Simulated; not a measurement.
## Run report: Ga$_{5}$N$_{6}$, geometry relaxation (part 3 of 3)

Ga$_{5}$N$_{6}$ (slab, 11 atoms in the cell); DFT PBE, scalar-relativistic, plane waves, PAW, no spin polarisation; cutoff 420 eV, 8×8×1 k-mesh, Gaussian smearing of 0.05 eV. The structure derives from a Materials Project entry. It belongs to a series of runs on one base structure; here: (1 0 0) slab, atoms relaxed.

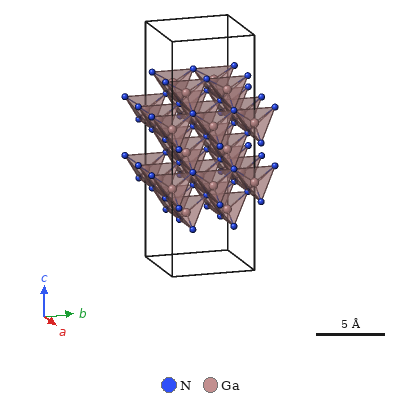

Figure 1. The geometry at step 4 of the log (polyhedral view of the 2 × 2 repeat of the cell, with the vacuum cut short, seen slightly off an axis; polyhedra are completed across the faces of the cell).

Output, continued
```
  k-point 1: bands = ["-15.6776", "-15.3461", "-15.0649", "-14.9794", "-14.5240", "-14.4804", "-13.6373", "-13.6207", "-13.5729", "-13.5585", "-13.5089", "-13.4609", "-13.4453", "-13.4384", "-13.4134", "-13.3912", "-13.3903", "-13.3021", "-13.2963", "-13.1965", "-13.1527", "-13.1441", "-13.0775", "-13.0468", "-13.0336", "-12.9209", "-12.9166", "-12.8747", "-12.3097", "-11.3828", "-11.2048", "-5.6248", "-4.6345", "-3.6004", "-3.2005", "-2.5374", "-2.5064", "-2.4684", "-2.0595", "-1.5359", "-1.5319", "-1.4502", "-0.8019", "-0.7267", "-0.2949", "-0.0650", "0.0387", "0.3715", "0.6902", "2.9554", "4.0124", "4.2184", "4.7807", "5.6364", "6.0958", "6.8569", "7.4292", "7.6670", "7.8233"]
  k-point 2: bands = ["-15.4439", "-15.2032", "-15.0010", "-14.9586", "-14.4881", "-14.3426", "-13.6211", "-13.6015", "-13.5678", "-13.5227", "-13.4867", "-13.4635", "-13.4297", "-13.3852", "-13.3810", "-13.3467", "-13.3324", "-13.3299", "-13.3098", "-13.2030", "-13.1507", "-13.0687", "-13.0315", "-13.0004", "-12.9629", "-12.9480", "-12.9333", "-12.6106", "-12.0626", "-11.3212", "-11.1323", "-5.8862", "-5.5082", "-4.7443", "-4.0861", "-3.5080", "-3.1611", "-2.4903", "-2.1854", "-1.7739", "-1.7101", "-1.2709", "-0.9978", "-0.7660", "-0.4256", "-0.2086", "-0.1231", "0.1577", "0.7555", "3.8673", "4.5733", "5.0879", "5.3449", "5.9878", "7.0739", "7.4939", "7.9078", "8.3277", "8.3614"]
  k-point 24: bands = ["-14.9793", "-14.9793", "-14.7890", "-14.7890", "-14.0753", "-14.0753", "-13.5896", "-13.5332", "-13.4953", "-13.4551", "-13.4551", "-13.4118", "-13.3566", "-13.3566", "-13.3565", "-13.3260", "-13.2980", "-13.1902", "-13.1902", "-13.0705", "-13.0704", "-13.0327", "-13.0327", "-12.9236", "-12.9236", "-11.6081", "-11.6081", "-11.3776", "-11.3775", "-11.0616", "-11.0616", "-6.1313", "-6.1234", "-5.9113", "-5.7384", "-5.6601", "-3.5312", "-3.4701", "-3.4412", "-3.4412", "-3.0490", "-2.9253", "-2.9253", "-2.6295", "-2.4736", "-0.7895", "-0.7895", "-0.7111", "-0.6938", "3.9773", "3.9773", "5.6271", "5.6272", "6.8927", "6.9408", "7.2064", "7.2065", "7.7818", "8.3412"]
--- Relaxed structure (6 steps of the walk, 6 accepted, 0 SCFs on fresh bases) ---
  F+E_penalty+E_count = -21216.38196949 eV   max|allowed force component| = 6.955e-3 eV/Å
  atoms:
    - { symbol: N, position: [0.0, 0.5000000000000001, 0.29065049264124126] }
    - { symbol: Ga, position: [0.5000000000000001, 0.5000000000000001, 0.3258754524300037] }
    - { symbol: N, position: [0.5000000000000001, 0.0, 0.3717672077380144] }
    - { symbol: Ga, position: [0.0, 0.0, 0.41342087197783967] }
    - { symbol: N, position: [0.0, 0.5000000000000001, 0.4570373083878346] }
    - { symbol: Ga, position: [0.5000000000000001, 0.5000000000000001, 0.4999996755024837] }
    - { symbol: N, position: [0.5000000000000001, 0.0, 0.5429632898161803] }
    - { symbol: Ga, position: [0.0, 0.0, 0.586578697184001] }
    - { symbol: N, position: [0.0, 0.5000000000000001, 0.6282331472718368] }
    - { symbol: Ga, position: [0.5000000000000001, 0.5000000000000001, 0.6741245582980683] }
    - { symbol: N, position: [0.5000000000000001, 0.0, 0.7093492987524974] }
```

Trajectory as extended XYZ (Å, eV, eV/Å), 6 frames, from step=1 to step=6
```
11
Lattice="3.2163 0.0000 0.0000 0.0000 3.2163 0.0000 0.0000 0.0000 26.3712" Properties=species:S:1:pos:R:3:forces:R:3 step=1 energy=-21216.04366
N     0.0000    1.6081    7.5000    0.0000   0.0000   1.3276
Ga    1.6081    1.6081    8.6371    0.0000   0.0000  -1.6914
N     1.6081    0.0000    9.7742    0.0000   0.0000   0.5610
Ga    0.0000    0.0000   10.9114    0.0000   0.0000  -0.2783
N     0.0000    1.6081   12.0485    0.0000   0.0000   0.0831
Ga    1.6081    1.6081   13.1856    0.0000   0.0000   0.0000
N     1.6081    0.0000   14.3227    0.0000   0.0000  -0.0831
Ga    0.0000    0.0000   15.4598    0.0000   0.0000   0.2783
N     0.0000    1.6081   16.5970    0.0000   0.0000  -0.5609
Ga    1.6081    1.6081   17.7341    0.0000   0.0000   1.6912
N     1.6081    0.0000   18.8712    0.0000   0.0000  -1.3274
11
Lattice="3.2163 0.0000 0.0000 0.0000 3.2163 0.0000 0.0000 0.0000 26.3712" Properties=species:S:1:pos:R:3:forces:R:3 step=2 energy=-21216.22853
N     0.0000    1.6081    7.5569    0.0000   0.0000   0.9702
Ga    1.6081    1.6081    8.6227    0.0000   0.0000  -1.2217
N     1.6081    0.0000    9.7801    0.0000   0.0000   0.4160
Ga    0.0000    0.0000   10.9067    0.0000   0.0000  -0.2062
N     0.0000    1.6081   12.0484    0.0000   0.0000   0.0634
Ga    1.6081    1.6081   13.1856    0.0000   0.0000   0.0000
N     1.6081    0.0000   14.3228    0.0000   0.0000  -0.0634
Ga    0.0000    0.0000   15.4645    0.0000   0.0000   0.2062
N     0.0000    1.6081   16.5911    0.0000   0.0000  -0.4160
Ga    1.6081    1.6081   17.7485    0.0000   0.0000   1.2203
N     1.6081    0.0000   18.8143    0.0000   0.0000  -0.9684
11
Lattice="3.2163 0.0000 0.0000 0.0000 3.2163 0.0000 0.0000 0.0000 26.3712" Properties=species:S:1:pos:R:3:forces:R:3 step=3 energy=-21216.36456
N     0.0000    1.6081    7.7318    0.0000   0.0000  -0.3655
Ga    1.6081    1.6081    8.6201    0.0000   0.0000   0.2327
N     1.6081    0.0000    9.8266    0.0000   0.0000  -0.0075
Ga    0.0000    0.0000   10.9134    0.0000   0.0000   0.0644
N     0.0000    1.6081   12.0589    0.0000   0.0000  -0.0138
Ga    1.6081    1.6081   13.1854    0.0000   0.0000   0.0004
N     1.6081    0.0000   14.3120    0.0000   0.0000   0.0140
Ga    0.0000    0.0000   15.4575    0.0000   0.0000  -0.0640
N     0.0000    1.6081   16.5444    0.0000   0.0000   0.0095
Ga    1.6081    1.6081   17.7510    0.0000   0.0000  -0.2270
N     1.6081    0.0000   18.6403    0.0000   0.0000   0.3567
11
Lattice="3.2163 0.0000 0.0000 0.0000 3.2163 0.0000 0.0000 0.0000 26.3712" Properties=species:S:1:pos:R:3:forces:R:3 step=4 energy=-21216.38069
N     0.0000    1.6081    7.6601    0.0000   0.0000   0.0264
Ga    1.6081    1.6081    8.5900    0.0000   0.0000   0.0590
N     1.6081    0.0000    9.8107    0.0000   0.0000  -0.1382
Ga    0.0000    0.0000   10.9026    0.0000   0.0000   0.0342
N     0.0000    1.6081   12.0514    0.0000   0.0000   0.0301
Ga    1.6081    1.6081   13.1856    0.0000   0.0000  -0.0003
N     1.6081    0.0000   14.3197    0.0000   0.0000  -0.0289
Ga    0.0000    0.0000   15.4686    0.0000   0.0000  -0.0330
N     0.0000    1.6081   16.5608    0.0000   0.0000   0.1334
Ga    1.6081    1.6081   17.7810    0.0000   0.0000  -0.0569
N     1.6081    0.0000   18.7109    0.0000   0.0000  -0.0256
11
Lattice="3.2163 0.0000 0.0000 0.0000 3.2163 0.0000 0.0000 0.0000 26.3712" Properties=species:S:1:pos:R:3:forces:R:3 step=5 energy=-21216.38197
N     0.0000    1.6081    7.6648    0.0000   0.0000  -0.0018
Ga    1.6081    1.6081    8.5937    0.0000   0.0000   0.0035
N     1.6081    0.0000    9.8039    0.0000   0.0000  -0.0037
Ga    0.0000    0.0000   10.9024    0.0000   0.0000   0.0063
N     0.0000    1.6081   12.0526    0.0000   0.0000  -0.0071
Ga    1.6081    1.6081   13.1856    0.0000   0.0000   0.0002
N     1.6081    0.0000   14.3186    0.0000   0.0000   0.0067
Ga    0.0000    0.0000   15.4688    0.0000   0.0000  -0.0060
N     0.0000    1.6081   16.5673    0.0000   0.0000   0.0035
Ga    1.6081    1.6081   17.7775    0.0000   0.0000  -0.0035
N     1.6081    0.0000   18.7064    0.0000   0.0000   0.0018
11
Lattice="3.2163 0.0000 0.0000 0.0000 3.2163 0.0000 0.0000 0.0000 26.3712" Properties=species:S:1:pos:R:3:forces:R:3 step=6 energy=-21216.38197
N     0.0000    1.6081    7.6648    0.0000   0.0000  -0.0017
Ga    1.6081    1.6081    8.5937    0.0000   0.0000   0.0031
N     1.6081    0.0000    9.8039    0.0000   0.0000  -0.0032
Ga    0.0000    0.0000   10.9024    0.0000   0.0000   0.0061
N     0.0000    1.6081   12.0526    0.0000   0.0000  -0.0070
Ga    1.6081    1.6081   13.1856    0.0000   0.0000   0.0002
N     1.6081    0.0000   14.3186    0.0000   0.0000   0.0066
Ga    0.0000    0.0000   15.4688    0.0000   0.0000  -0.0058
N     0.0000    1.6081   16.5673    0.0000   0.0000   0.0031
Ga    1.6081    1.6081   17.7775    0.0000   0.0000  -0.0032
N     1.6081    0.0000   18.7064    0.0000   0.0000   0.0017
```

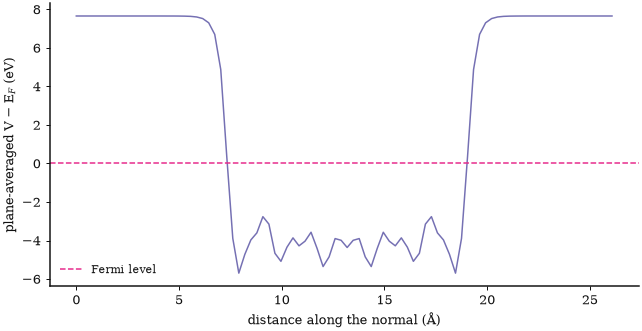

Figure 2. Plane average of the electrostatic potential energy of an electron across the cell, from the Fermi level. The vacuum level lies 7.66 eV above the Fermi level.

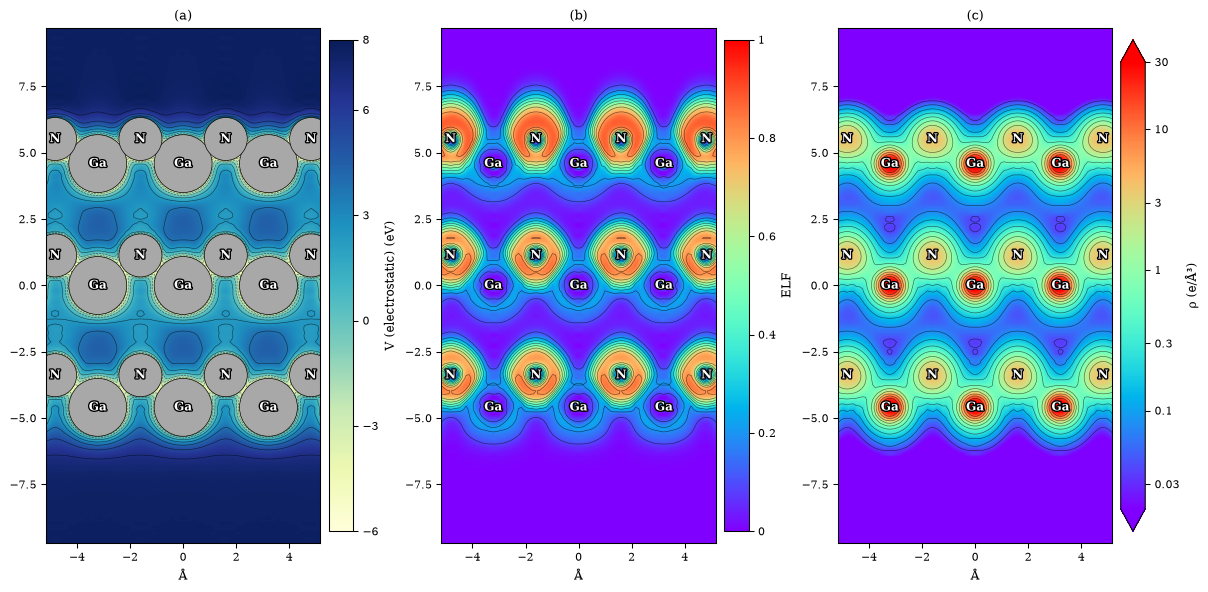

Figure 3. (a) electrostatic potential (local pseudopotential plus Hartree) felt by an electron; (b) electron localisation function; (c) valence pseudo-density on the (100) plane of the calculation cell, a cut from vacuum to vacuum. Grey discs, where drawn, cover atomic cores. The section cuts through Ga and N sites. Ga–N (1.86 Å): ρ at the midpoint is about 0.9 e/Å³; the ELF is about 0.50 at the midpoint. Ga–N (1.97 Å): ρ at the midpoint is about 0.72 e/Å³; the ELF is about 0.45 at the midpoint. Ga–N (2.01 Å): the density is about 0.64 e/Å³ at the midpoint; the ELF is about 0.45 at the midpoint. The density dies away to nearly zero in the vacuum. The plotted fields are those of the smooth pseudo-waves, so they aren't physical inside the PAW spheres.

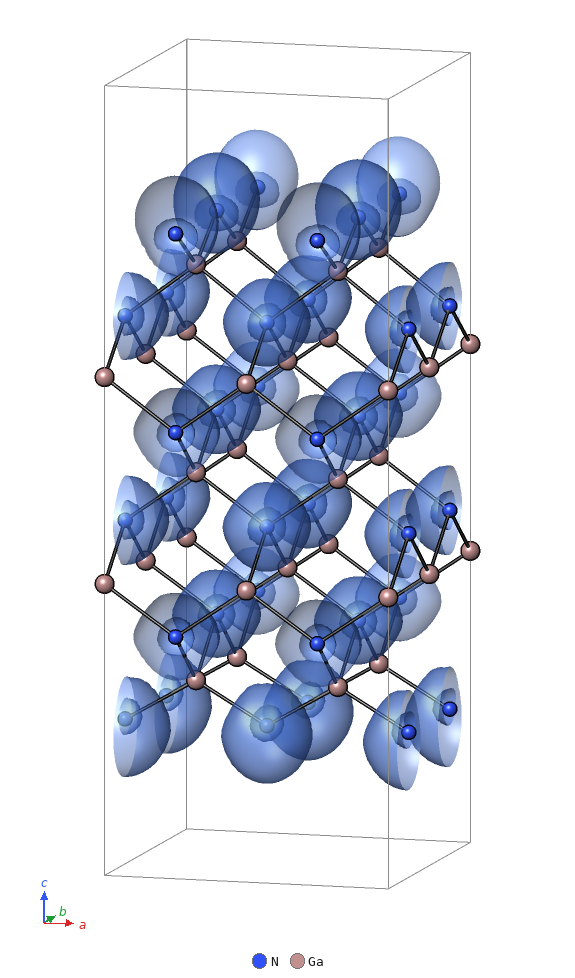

Figure 4. Isosurface of the electron localisation function at 0.65 (blue), seen slightly off an axis. Only the valence region is drawn (cores and ρ < 0.01 e/Å³ removed). Sticks mark near contacts. Values along some short contacts: Ga–N (1.86 Å): the ELF is about 0.50 at the midpoint. Ga–N (1.95 Å): the ELF is about 0.50 at the midpoint.

The run was set up as follows.

Input file
```yaml
crystal:
  lattice:
    - [3.2162589223, 0.0, 0.0]
    - [0.0, 3.2162589223, 0.0]
    - [0.0, 0.0, 26.3711924699]
  atoms:
    - { symbol: "N", position: [0.0, 0.5, 0.2844012461] }
    - { symbol: Ga, position: [0.5, 0.5, 0.3275209969] }
    - { symbol: "N", position: [0.5, 0.0, 0.3706407477] }
    - { symbol: Ga, position: [0.0, 0.0, 0.4137604984] }
    - { symbol: "N", position: [0.0, 0.5, 0.4568802492] }
    - { symbol: Ga, position: [0.5, 0.5, 0.5] }
    - { symbol: "N", position: [0.5, 0.0, 0.5431197508] }
    - { symbol: Ga, position: [0.0, 0.0, 0.5862395016] }
    - { symbol: "N", position: [0.0, 0.5, 0.6293592523] }
    - { symbol: Ga, position: [0.5, 0.5, 0.6724790031] }
    - { symbol: "N", position: [0.5, 0.0, 0.7155987539] }
basis:
  ecutwfc: 420
kpoints:
  mp_grid: { grid: [8, 8, 1] }
hamiltonian:
  xc: pbe
scf:
  occupations: { method: gaussian, width: 0.05 }
output:
  forces: true
  eigenvalues: true
  write_density: true
  write_potential: true
  elf: true
  volumetric_format: npy
relax:
  adjacent_minimum: "off"
  f_tol: 0.02
  max_steps: 60
efield:
  axis: 3
  dipole_correction: true
  ramp_width: 0.04
```

Launched with:
```bash
dft run input.yaml --threads 1 --pin off --max-ram 2560MiB --backend cpu --events-out ev --progress --plain --runs-dir out
```

Key numbers

| quantity | value |
| --- | --- |
| outcome | converged |
| electrons treated | 95 |
| free energy | −21216.3820 eV |
| work function, top face | 7.66 eV |
| work function, bottom face | 7.66 eV |
| Fermi energy | 0.018 eV |
| gap on the k-point mesh | none (metallic) |
| final volume | 272.79 Å³ |
| work function (upper face) | 7.66 eV |
| largest force (length of the vector) at the end | 0.007 eV/Å |
| hardware | 1 thread of Intel Xeon @ 2.50GHz (Skylake/Cascade Lake), 189 GiB of memory available, shared host |
| wall time | 8.8 min |
| peak memory | 0.65 GiB |

Notes

Warnings of the run: the exchange-correlation potential is rough where the density is thin. The cell holds an odd number of electrons but the run has no spin polarisation.
